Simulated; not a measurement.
C$_{32}$N: geometry relaxation (part 4 of 5)

Continued. System: C$_{32}$N (defect cell, 33 atoms in the cell). Method: DFT PBE+D3(BJ), scalar-relativistic, plane waves, PAW, spin-polarised; cutoff 420 eV, 2×2×2 k-mesh, Gaussian smearing of 0.02 eV, collinear spins. The structure derives from a Materials Project entry. It belongs to a series of runs on one base structure; here: N interstitial, charge +0, atoms relaxed.

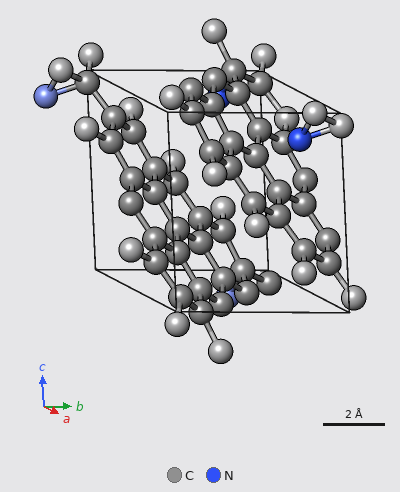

*The geometry at step 9 of the log (ball-and-stick view of the cell of the calculation, seen slightly off an axis; neighbours outside the cell are drawn fainter).*

### Trajectory as extended XYZ, continued
```
33
Lattice="5.6710 0.0000 -3.4027 -2.8677 -4.9298 -3.3595 -2.8677 4.9298 -3.3595" Properties=species:S:1:pos:R:3:forces:R:3 step=6 energy=-8413.21832
C     0.6834    2.4497   -3.4129    0.1405  -0.2376   0.0421
C    -0.0496   -1.2457   -6.6220    0.1356   0.1330  -0.0612
C     2.0946   -0.0077   -6.4836   -0.2401  -0.0431  -0.2906
C     0.6742   -0.0197   -3.3548    0.0797  -0.1110   0.0193
C    -1.4494    1.2150   -3.3119    0.0363   0.0023  -0.0520
C     2.8102    1.2172   -3.3944   -0.1289   0.0773   0.0336
C     2.0818   -2.4646   -6.7560    0.2782  -0.1968   0.0484
C     0.6992   -2.4834   -3.4228    0.0387   0.1175  -0.0401
C    -1.4627   -1.2360   -3.3617    0.0400  -0.1065  -0.0231
C     2.8101   -1.2426   -3.3301    0.0265  -0.0085  -0.0722
C     4.8948   -0.0152   -3.5290    0.0379   0.0330  -0.0048
C    -2.1544   -0.0080   -6.8428   -0.6259   0.2384   0.1599
C    -1.4266   -3.6878   -3.4332    1.0480   1.5334  -1.3896
C    -0.0480    1.2309   -6.5169    0.0514  -0.2921  -0.1794
C     2.0868    2.4546   -6.6269   -0.0611   0.0185  -0.0316
C    -1.4298    3.6386   -3.5384   -0.0143  -0.0633   0.0034
C    -0.7598   -2.4731   -6.7228   -0.0713  -0.1245   0.0063
C     1.3793   -1.2454   -6.5835   -0.2057   0.4040  -0.0554
C    -2.1669   -0.0086   -3.2296    0.0056  -0.0121  -0.0177
C     2.1019   -0.0155   -3.3738   -0.0605   0.0515   0.0040
C    -0.0323    1.2152   -3.3687    0.0343   0.1458  -0.0045
C     1.3580   -3.7162   -6.8211    0.0665  -0.0054   0.0469
C    -2.1838   -2.4421   -3.4347   -0.3433   0.7322  -0.5353
C    -0.7530    2.4504   -6.6372   -0.1108   0.1082  -0.1668
C    -0.0303   -1.2449   -3.3865    0.0679   0.0732  -0.0119
C     1.3590    3.6893   -6.7505    0.0189  -0.2003  -0.0152
C    -5.0513   -0.0361   -6.7646   -0.5145  -1.1931  -0.5422
C    -0.7628   -0.0075   -6.6306    0.7383   0.0242  -0.0563
C    -2.8374    1.2248   -6.9138    0.5560  -0.0046  -0.4263
C     1.3843    1.2389   -6.4470   -0.0118  -0.1991  -0.2184
C    -2.1559    2.4435   -3.3663   -0.0328   0.0113  -0.0426
C    -2.8879   -1.2576   -6.8654   -0.3030   0.1027   0.0486
N     1.0992    0.6090   -9.0129   -0.6764  -1.0085   3.8253
33
Lattice="5.6710 0.0000 -3.4027 -2.8677 -4.9298 -3.3595 -2.8677 4.9298 -3.3595" Properties=species:S:1:pos:R:3:forces:R:3 step=7 energy=-8413.53729
C     0.6877    2.4515   -3.3940    0.1054  -0.0337   0.0113
C    -0.0413   -1.2394   -6.6605   -0.0636   0.0401   0.1309
C     2.0948   -0.0079   -6.5434    0.0729   0.1806   0.0005
C     0.6824   -0.0157   -3.3687   -0.0465  -0.0089  -0.0078
C    -1.4436    1.2149   -3.3385   -0.1083   0.0218   0.0544
C     2.8123    1.2240   -3.4088    0.0186   0.0000  -0.0490
C     2.0889   -2.4629   -6.7686    0.0003  -0.0486  -0.0177
C     0.7023   -2.4768   -3.4080    0.0652   0.0818  -0.0399
C    -1.4555   -1.2350   -3.3700    0.0456   0.0503  -0.0765
C     2.8134   -1.2393   -3.3785    0.1031  -0.1428   0.0269
C     4.8957   -0.0167   -3.5517    0.0963   0.0749  -0.0046
C    -2.1642   -0.0017   -6.7552   -0.0584  -0.0624  -0.1438
C    -1.4210   -3.6852   -3.3300   -0.0112   0.3064   0.2148
C    -0.0426    1.2293   -6.5538    0.1501   0.0612  -0.0048
C     2.0895    2.4584   -6.6636   -0.0647  -0.3937  -0.0218
C    -1.4289    3.6383   -3.5027    0.0197  -0.0006  -0.0042
C    -0.7563   -2.4706   -6.7307   -0.0997  -0.0213   0.0137
C     1.3800   -1.2375   -6.6297   -0.0238  -0.0344  -0.0912
C    -2.1615   -0.0087   -3.2631   -0.0232   0.0773  -0.1055
C     2.1063   -0.0097   -3.3966   -0.0179  -0.0152   0.0056
C    -0.0255    1.2200   -3.3751    0.0293  -0.0285  -0.0148
C     1.3626   -3.7133   -6.8363    0.0821  -0.0510   0.0463
C    -2.1808   -2.4353   -3.4250    0.0935  -0.0820  -0.0539
C    -0.7484    2.4546   -6.6704   -0.0435   0.0430  -0.0766
C    -0.0242   -1.2409   -3.3911    0.0390   0.0050   0.0238
C     1.3638    3.6844   -6.7970   -0.2727   0.0606   0.0403
C    -5.0599   -0.0548   -6.7226   -0.0305  -0.0390   0.0429
C    -0.7504   -0.0053   -6.6371    0.0874  -0.0621   0.0404
C    -2.8363    1.2262   -6.8227   -0.0610  -0.0181  -0.0400
C     1.3892    1.2359   -6.4910   -0.0305   0.1214  -0.1398
C    -2.1545    2.4418   -3.3841    0.0237  -0.1328  -0.0181
C    -2.8936   -1.2530   -6.8012   -0.0165   0.1028  -0.0053
N     0.9946    0.5500   -8.8767   -0.0611  -0.0524   0.2642
33
Lattice="5.6710 0.0000 -3.4027 -2.8677 -4.9298 -3.3595 -2.8677 4.9298 -3.3595" Properties=species:S:1:pos:R:3:forces:R:3 step=8 energy=-8413.55639
C     0.6903    2.4514   -3.3937   -0.0279  -0.0433  -0.0083
C    -0.0439   -1.2405   -6.6358    0.0493   0.0131  -0.0650
C     2.0967   -0.0028   -6.5533   -0.0374  -0.0937  -0.0613
C     0.6831   -0.0152   -3.3836    0.0244   0.0168  -0.0049
C    -1.4446    1.2159   -3.3540    0.0603   0.0379  -0.0339
C     2.8155    1.2223   -3.4031   -0.0440  -0.0125   0.0273
C     2.0903   -2.4636   -6.7600    0.0475   0.0357   0.0036
C     0.7016   -2.4748   -3.4293    0.0148  -0.0248   0.0321
C    -1.4540   -1.2307   -3.3990   -0.0038  -0.0049   0.0189
C     2.8138   -1.2437   -3.3848    0.0006   0.0625  -0.0071
C     4.8994   -0.0169   -3.5274    0.0487  -0.0725  -0.0029
C    -2.1669   -0.0023   -6.7682    0.0089   0.0707   0.0883
C    -1.4224   -3.6747   -3.2892    0.0631  -0.0302   0.0020
C    -0.0415    1.2308   -6.5557   -0.0944  -0.0270  -0.0440
C     2.0869    2.4490   -6.6682    0.0356   0.2020  -0.0398
C    -1.4289    3.6391   -3.4975   -0.0200  -0.0184   0.0048
C    -0.7568   -2.4726   -6.7186    0.0098  -0.0448   0.0053
C     1.3794   -1.2378   -6.6301    0.0445   0.0649   0.0316
C    -2.1624   -0.0039   -3.2952   -0.0402  -0.0798   0.0280
C     2.1073   -0.0117   -3.4021   -0.0013   0.0467  -0.0026
C    -0.0243    1.2197   -3.3869    0.0022   0.0316   0.0100
C     1.3680   -3.7157   -6.8126   -0.0503   0.0567  -0.0289
C    -2.1773   -2.4340   -3.4217   -0.0902   0.0636   0.0168
C    -0.7498    2.4542   -6.6909   -0.0155  -0.0818   0.0091
C    -0.0230   -1.2393   -3.4123   -0.0183   0.0095  -0.0026
C     1.3595    3.6834   -6.7878    0.0869  -0.0761  -0.0150
C    -5.0575   -0.0556   -6.6956   -0.0699  -0.0745   0.0272
C    -0.7515   -0.0073   -6.6287    0.0225   0.0813  -0.0542
C    -2.8422    1.2277   -6.8227    0.0572  -0.0216   0.0287
C     1.3872    1.2378   -6.4978   -0.0017  -0.1089  -0.0023
C    -2.1553    2.4387   -3.3915   -0.0291   0.0375   0.0069
C    -2.8934   -1.2514   -6.8033   -0.0335  -0.0289   0.0054
N     0.9918    0.5439   -8.8457    0.0017   0.0132   0.0270
33
Lattice="5.6710 0.0000 -3.4027 -2.8677 -4.9298 -3.3595 -2.8677 4.9298 -3.3595" Properties=species:S:1:pos:R:3:forces:R:3 step=9 energy=-8413.55738
C     0.6905    2.4528   -3.3953    0.0064  -0.0406  -0.0119
C    -0.0423   -1.2395   -6.6392    0.0515   0.0369  -0.0306
C     2.0981   -0.0022   -6.5549   -0.0508  -0.0630  -0.0578
C     0.6838   -0.0139   -3.3794    0.0253   0.0457  -0.0190
C    -1.4438    1.2170   -3.3625    0.0240   0.0165  -0.0163
C     2.8161    1.2239   -3.4102   -0.0562  -0.0101   0.0060
C     2.0914   -2.4637   -6.7575    0.0439   0.0416   0.0164
C     0.7020   -2.4734   -3.4043   -0.0078  -0.0667   0.0090
C    -1.4522   -1.2311   -3.3822   -0.0331  -0.0299   0.0095
C     2.8141   -1.2423   -3.3937    0.0085   0.0407  -0.0074
C     4.8989   -0.0165   -3.5582    0.0186   0.0087   0.0640
C    -2.1654   -0.0014   -6.7511   -0.0385   0.0556   0.0831
C    -1.4229   -3.6771   -3.2628    0.0357  -0.0419  -0.0084
C    -0.0403    1.2324   -6.5527   -0.0580  -0.0343  -0.0425
C     2.0878    2.4516   -6.6874    0.0170   0.0959  -0.0480
C    -1.4281    3.6400   -3.5135   -0.0049   0.0179   0.0208
C    -0.7557   -2.4709   -6.7212   -0.0234  -0.0570   0.0142
C     1.3810   -1.2374   -6.6305    0.0218   0.0632   0.0264
C    -2.1613   -0.0037   -3.2940   -0.0139  -0.0428   0.0212
C     2.1079   -0.0101   -3.4060   -0.0044   0.0475  -0.0054
C    -0.0239    1.2213   -3.3895    0.0279   0.0084   0.0062
C     1.3679   -3.7138   -6.8272   -0.0154  -0.0109  -0.0093
C    -2.1757   -2.4354   -3.3978   -0.0517   0.1046  -0.0307
C    -0.7488    2.4556   -6.6838   -0.0078  -0.0609   0.0084
C    -0.0218   -1.2381   -3.3968   -0.0262  -0.0048   0.0179
C     1.3592    3.6840   -6.8144    0.0761  -0.0606   0.0246
C    -5.0608   -0.0570   -6.7107   -0.0046  -0.0933   0.0095
C    -0.7498   -0.0059   -6.6230    0.0360   0.0512  -0.0359
C    -2.8418    1.2281   -6.7854    0.0705   0.0214  -0.0648
C     1.3890    1.2394   -6.5039    0.0108  -0.0611  -0.0392
C    -2.1543    2.4397   -3.4109   -0.0466   0.0137   0.0283
C    -2.8930   -1.2501   -6.8025   -0.0129  -0.0092   0.0012
N     0.9690    0.5170   -8.8439   -0.0181   0.0177   0.0607
33
Lattice="5.6710 0.0000 -3.4027 -2.8677 -4.9298 -3.3595 -2.8677 4.9298 -3.3595" Properties=species:S:1:pos:R:3:forces:R:3 step=10 energy=-8413.55826
C     0.6906    2.4509   -3.3954   -0.0037   0.0629   0.0180
C    -0.0413   -1.2382   -6.6488   -0.0375  -0.0252   0.0112
C     2.0959   -0.0048   -6.5687    0.0674   0.1049   0.0409
C     0.6843   -0.0132   -3.3848   -0.0297  -0.0725   0.0089
C    -1.4435    1.2165   -3.3618   -0.0346  -0.0339   0.0141
C     2.8143    1.2235   -3.4083    0.0759   0.0119   0.0012
C     2.0921   -2.4619   -6.7569   -0.0800  -0.0391  -0.0118
C     0.7018   -2.4763   -3.4114    0.0001   0.1214  -0.0084
C    -1.4542   -1.2323   -3.3867    0.0791   0.0476  -0.0068
C     2.8150   -1.2417   -3.3921   -0.0051  -0.0587   0.0084
C     4.9009   -0.0168   -3.5341   -0.0245  -0.0061  -0.0339
C    -2.1675   -0.0003   -6.7430    0.0521  -0.0748  -0.0718
C    -1.4218   -3.6780   -3.2682   -0.0476   0.1085   0.0067
C    -0.0426    1.2300   -6.5673    0.1386   0.0624   0.0361
C     2.0884    2.4531   -6.6884   -0.0468  -0.1697   0.0737
C    -1.4288    3.6399   -3.4948    0.0406  -0.0601  -0.0004
C    -0.7565   -2.4728   -6.7225    0.0208   0.0708  -0.0180
C     1.3811   -1.2353   -6.6361   -0.0634  -0.1024  -0.0325
C    -2.1620   -0.0061   -3.2968    0.0197   0.0759  -0.0247
C     2.1079   -0.0091   -3.4072   -0.0049  -0.0686   0.0145
C    -0.0231    1.2210   -3.3908   -0.0453  -0.0147   0.0032
C     1.3679   -3.7143   -6.8184    0.0002   0.0232   0.0193
C    -2.1785   -2.4331   -3.4065    0.0834  -0.1293   0.0053
C    -0.7493    2.4530   -6.6893    0.0129   0.1017  -0.0237
C    -0.0230   -1.2393   -3.4004    0.0326  -0.0019  -0.0135
C     1.3627    3.6824   -6.8013   -0.1195   0.0787  -0.0260
C    -5.0594   -0.0604   -6.6916   -0.0304   0.0634  -0.0112
C    -0.7493   -0.0043   -6.6343   -0.0634  -0.1146   0.0286
C    -2.8406    1.2273   -6.7959   -0.0836  -0.0189   0.0526
C     1.3886    1.2360   -6.5158   -0.0240   0.0931  -0.0117
C    -2.1555    2.4398   -3.4001    0.0640  -0.0275  -0.0396
C    -2.8940   -1.2506   -6.7922    0.0144  -0.0086   0.0102
N     0.9744    0.5350   -8.8366    0.0421   0.0004  -0.0189
33
Lattice="5.6710 0.0000 -3.4027 -2.8677 -4.9298 -3.3595 -2.8677 4.9298 -3.3595" Properties=species:S:1:pos:R:3:forces:R:3 step=11 energy=-8413.56078
C     0.6905    2.4515   -3.3932   -0.0008  -0.0014  -0.0016
C    -0.0421   -1.2391   -6.6484    0.0039   0.0035   0.0041
C     2.0968   -0.0035   -6.5664    0.0051  -0.0054   0.0027
C     0.6839   -0.0140   -3.3819    0.0044   0.0036   0.0009
C    -1.4438    1.2163   -3.3611    0.0055   0.0013   0.0008
C     2.8151    1.2233   -3.4065   -0.0007  -0.0006  -0.0029
C     2.0913   -2.4629   -6.7592    0.0038  -0.0007   0.0010
C     0.7019   -2.4744   -3.4116   -0.0008  -0.0010  -0.0010
C    -1.4529   -1.2314   -3.3882    0.0005  -0.0014  -0.0016
C     2.8144   -1.2423   -3.3910   -0.0010   0.0033   0.0004
C     4.8998   -0.0169   -3.5377    0.0095  -0.0085  -0.0011
C    -2.1668   -0.0013   -6.7485    0.0000   0.0085   0.0022
C    -1.4223   -3.6764   -3.2681    0.0096   0.0218  -0.0058
C    -0.0412    1.2311   -6.5643   -0.0021   0.0014   0.0007
C     2.0877    2.4515   -6.6843    0.0021   0.0088  -0.0079
C    -1.4284    3.6391   -3.4974   -0.0039   0.0001   0.0003
C    -0.7563   -2.4722   -6.7224   -0.0002  -0.0035   0.0010
C     1.3805   -1.2366   -6.6379    0.0012   0.0010   0.0008
C    -2.1617   -0.0048   -3.2980   -0.0082  -0.0070   0.0018
C     2.1077   -0.0101   -3.4039   -0.0019   0.0027  -0.0030
C    -0.0237    1.2206   -3.3880   -0.0007   0.0029  -0.0035
C     1.3677   -3.7144   -6.8191   -0.0015   0.0075   0.0005
C    -2.1771   -2.4341   -3.4070   -0.0041   0.0019  -0.0025
C    -0.7491    2.4545   -6.6893   -0.0022  -0.0083   0.0019
C    -0.0223   -1.2388   -3.4010   -0.0040  -0.0046  -0.0005
C     1.3604    3.6830   -6.8023    0.0084  -0.0003   0.0008
C    -5.0598   -0.0588   -6.6947   -0.0148  -0.0175   0.0019
C    -0.7498   -0.0057   -6.6330   -0.0048   0.0006   0.0003
C    -2.8414    1.2279   -6.7949    0.0050  -0.0076  -0.0009
C     1.3883    1.2372   -6.5131   -0.0025  -0.0032   0.0112
C    -2.1551    2.4390   -3.4016   -0.0014   0.0070   0.0020
C    -2.8936   -1.2510   -6.7942   -0.0019   0.0007  -0.0017
N     0.9765    0.5331   -8.8382   -0.0017  -0.0056  -0.0014
33
Lattice="5.6710 0.0000 -3.4027 -2.8677 -4.9298 -3.3595 -2.8677 4.9298 -3.3595" Properties=species:S:1:pos:R:3:forces:R:3 step=12 energy=-8413.56081
C     0.6904    2.4516   -3.3938   -0.0005   0.0008   0.0001
C    -0.0420   -1.2391   -6.6468    0.0006   0.0002  -0.0015
C     2.0969   -0.0036   -6.5647    0.0002  -0.0003  -0.0014
C     0.6840   -0.0140   -3.3830    0.0010  -0.0001  -0.0001
C    -1.4437    1.2163   -3.3612    0.0013  -0.0004  -0.0008
C     2.8151    1.2234   -3.4074    0.0010   0.0002   0.0009
C     2.0914   -2.4629   -6.7591   -0.0014  -0.0007  -0.0001
C     0.7019   -2.4745   -3.4122    0.0002   0.0016   0.0006
C    -1.4529   -1.2314   -3.3889    0.0010   0.0006   0.0003
C     2.8144   -1.2423   -3.3914   -0.0010   0.0006  -0.0005
C     4.8999   -0.0171   -3.5382    0.0018  -0.0002  -0.0003
C    -2.1668   -0.0012   -6.7481    0.0021   0.0002   0.0001
C    -1.4223   -3.6762   -3.2687    0.0019   0.0076  -0.0018
C    -0.0413    1.2311   -6.5628    0.0009   0.0000  -0.0005
C     2.0877    2.4515   -6.6841    0.0002   0.0022   0.0016
C    -1.4285    3.6391   -3.4976    0.0012   0.0005  -0.0003
C    -0.7563   -2.4722   -6.7223    0.0007  -0.0002  -0.0002
C     1.3805   -1.2366   -6.6365   -0.0002   0.0002   0.0001
C    -2.1618   -0.0049   -3.2976   -0.0014  -0.0005   0.0003
C     2.1077   -0.0100   -3.4051   -0.0008  -0.0008   0.0015
C    -0.0237    1.2207   -3.3891   -0.0010   0.0000   0.0018
C     1.3677   -3.7143   -6.8195   -0.0008   0.0020   0.0000
C    -2.1772   -2.4339   -3.4077    0.0005  -0.0028   0.0016
C    -0.7491    2.4544   -6.6890    0.0001  -0.0008   0.0002
C    -0.0224   -1.2388   -3.4020    0.0000  -0.0003   0.0001
C     1.3606    3.6829   -6.8025    0.0005  -0.0010  -0.0010
C    -5.0600   -0.0591   -6.6950   -0.0028  -0.0034   0.0053
C    -0.7499   -0.0057   -6.6316   -0.0020  -0.0002  -0.0007
C    -2.8413    1.2278   -6.7953   -0.0023  -0.0027   0.0020
C     1.3884    1.2372   -6.5110   -0.0014  -0.0018  -0.0037
C    -2.1551    2.4391   -3.4015   -0.0007  -0.0001  -0.0009
C    -2.8937   -1.2510   -6.7944   -0.0001  -0.0007   0.0002
N     0.9763    0.5330   -8.8386    0.0013   0.0004  -0.0029
```

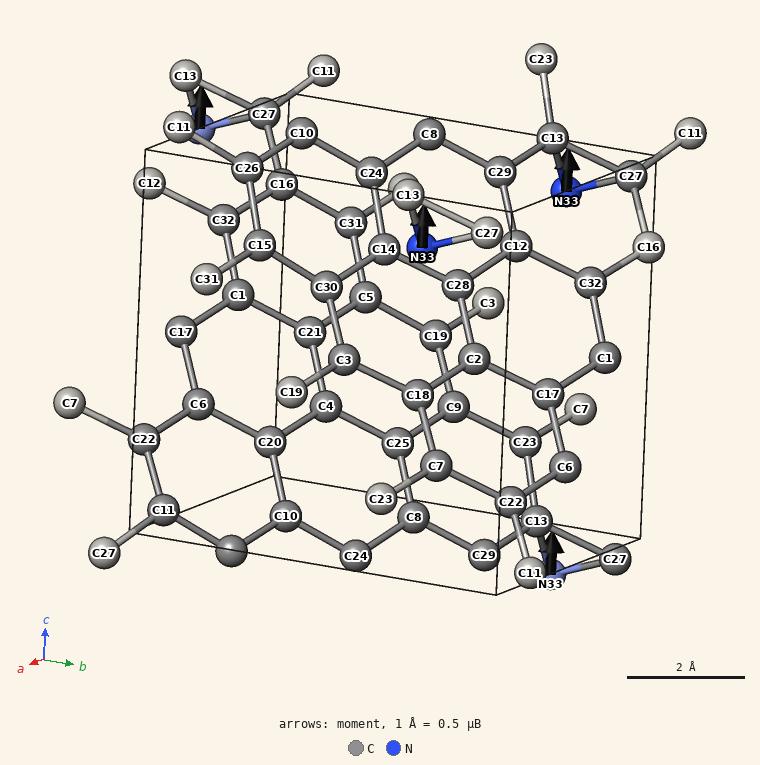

*Magnetic moments of the sites as black arrows (ball-and-stick view of the cell of the calculation, seen slightly off an axis; neighbours outside the cell are drawn fainter; atoms are numbered from 1 in the order of the input); small moments hardly show. The run is collinear, so the axis drawn is arbitrary.*

Site moments: N33 (0.39 μB). They are counted near the atoms and needn't add up to the moment of the cell.

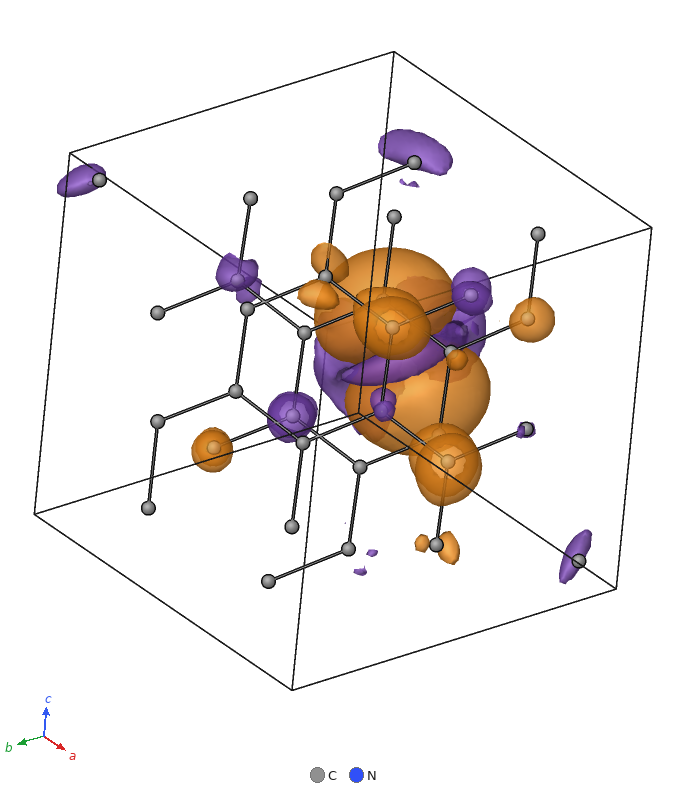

*Isosurfaces of the spin density (up minus down) at +0.002 (orange) and −0.002 e/Å³ (purple), seen at an oblique angle. Sticks mark near contacts. The outline is the calculation cell.*

The largest spin moments sit on N: +0.4 μB in one cell of 33 atoms: a single local moment. The cell of the calculation (33 atoms) carries 1.0 μB net. In a PAW calculation such maps are meaningful between the atoms, not at the nuclei.

Run time: a run of the PBE+D3(BJ) relaxation behind this (33 atoms in its input) took 67 s on 4 threads of Intel Xeon 6975P-C (Granite Rapids), with a peak memory of 0.94 GiB. The command was `dft run input.yaml --threads 4 --pin off --max-ram 8192MiB --backend cpu --events-out ev --progress --plain --runs-dir out`. The host was shared, and the program was a development build.
